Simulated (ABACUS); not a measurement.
**A series of single points on SnSe**

System: SnSe (Fm-3m, 2 atoms in the cell).
Method: Kohn-Sham DFT of a periodic cell, PBE, PseudoDojo NC SR 0.4.1 PBE standard, no spin polarisation (ABACUS 3.10.1).

The 7 runs differ only in the geometry, by an even scaling of the cell at fixed fractional positions. The structure derives from an entry of the Crystallography Open Database.

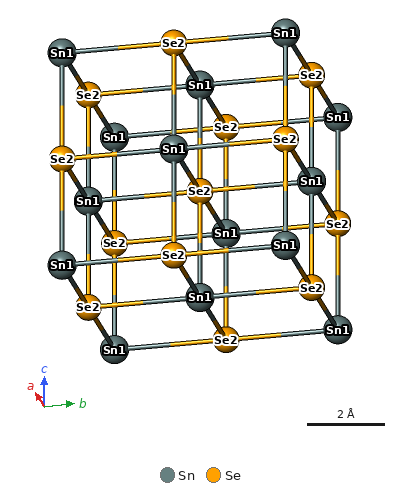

Figure 1. The structure of run 4 (ball-and-stick view of the cell 4 times as large as that of the calculation, set on its symmetry axes, seen at an oblique angle; atoms are numbered from 1 in the order of the input).

## The input of run 4
```
INPUT_PARAMETERS
suffix              SnSe
calculation         scf
basis_type          pw
pseudo_dir          ./
symmetry            1
dft_functional      pbe
ecutwfc             87
pseudo_rcut         10
nspin               1
nbands              19
ks_solver           dav
smearing_method     fd
smearing_sigma      0.00367493
scf_thr             1e-08
scf_nmax            100
mixing_type         broyden
mixing_beta         0.7
cal_force           1
cal_stress          1
kpar                4
```

## File STRU of run 4
```
ATOMIC_SPECIES
Sn 118.7100 Sn.upf
Se 78.9710 Se.upf

LATTICE_CONSTANT
1.8897261246

LATTICE_VECTORS
0.0000000000 3.0100000000 3.0100000000
3.0100000000 0.0000000000 3.0100000000
3.0100000000 3.0100000000 0.0000000000

ATOMIC_POSITIONS
Direct

Sn
0.0
1
0.0000000000 0.0000000000 0.0000000000 1 1 1

Se
0.0
1
0.5000000000 0.5000000000 0.5000000000 1 1 1
```

## File KPT of run 4
```
K_POINTS
0
Gamma
8 8 8 0 0 0
```

Command:
```bash
OMP_NUM_THREADS=1 mpirun -np 4 abacus > log
```

Run 3 differs from it as follows:
```diff
-0.0000000000 3.0100000000 3.0100000000
-3.0100000000 0.0000000000 3.0100000000
-3.0100000000 3.0100000000 0.0000000000
+0.0000000000 2.9897980490 2.9897980490
+2.9897980490 0.0000000000 2.9897980490
+2.9897980490 2.9897980490 0.0000000000
```

## Results, with one run withheld

```tsv
run	volume per atom (Å³)	free energy per atom, from the lowest run given (meV)	pressure (GPa)	gap on the mesh (eV)
1	25.635	29.04	4.66	0.75
2	26.180	15.54	3.28	0.73
3	26.725	?	?	?
4	27.271	1.44	0.92	0.58
5	27.816	0.00	−0.08	0.49
6	28.362	1.80	−0.98	0.41
7	28.907	6.52	−1.80	0.34
```

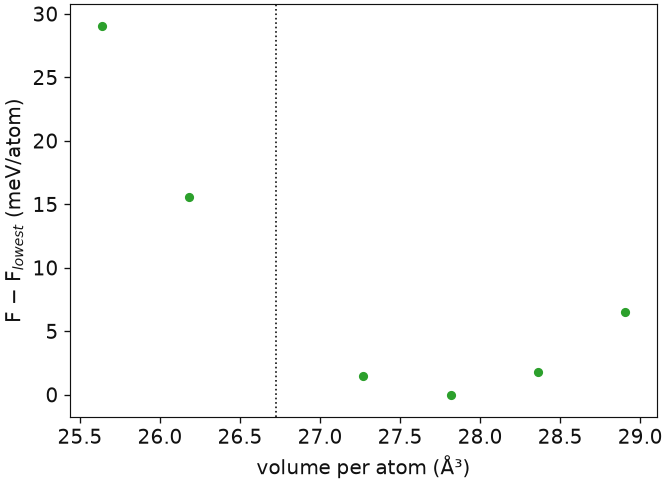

Figure 2. Free energy per atom of the runs given; the dotted line marks run 3.

Fit the runs given and predict run 3.

A cubic polynomial in V^(−2/3) (the Birch–Murnaghan form), fitted to the 6 runs given, misses them by under 0.01 meV per atom. With x = V^(−2/3) − 0.11024 Å⁻², it reads F = 1.1653 + 1944.8 x + 8.0623e+05 x² + 1.3355e+06 x³ (meV per atom). At run 3 it gives 6.49 meV per atom, and the run itself gives 6.49. The slope of the fit gives a pressure −dF/dV of 2.05 GPa there, and the run prints 2.04 GPa. The fit has its minimum at 27.777 Å³ per atom, where V d²F/dV² gives 48.8 GPa: the bulk modulus at this level, since symmetry fixes the shape and the positions. The gap on the mesh goes, without turning, from 0.75 eV in run 1 to 0.34 eV in run 7; run 3 has 0.67 eV. These are gaps of this functional on this mesh, which can miss the band edges; they aren't the measured gap.

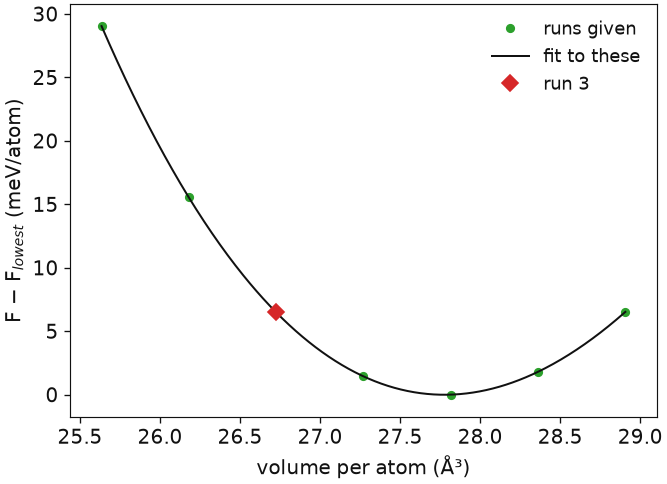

Figure 3. The fit and the withheld run.

## Some lines of the output (run 3)
```
[...]
                          Volume (Bohr^3) = 360.705
                             Volume (A^3) = 53.4509
 E_Fermi        0.7318539488         9.9573838078
 E_Fermi        0.7416074735         10.0900873196
 E_Fermi        0.7382432803         10.0443151227
 E_Fermi        0.7394159472         10.0602700742
 E_Fermi        0.7396034838         10.0628216400
 E_Fermi        0.7397006385         10.0641434981
 E_KS(sigma->0) -400.1511510073      -5444.3357149578
 E_Fermi        0.7397057344         10.0642128316
 final etot is -5444.3357333 eV
 EFERMI = 10.064212832 eV
 TOTAL-PRESSURE: 20.401433 KBAR
 !FINAL_ETOT_IS -5444.3357333178137196 eV
```

Time and hardware: 7 timed runs behind this (PBE equation of state; inputs of 2 atoms) took 22 to 32 s of wall time each (median 26 s), on 4 MPI ranks of Intel Xeon Platinum 8259CL (Skylake/Cascade Lake). The hosts were shared with other jobs, which can slow a run.
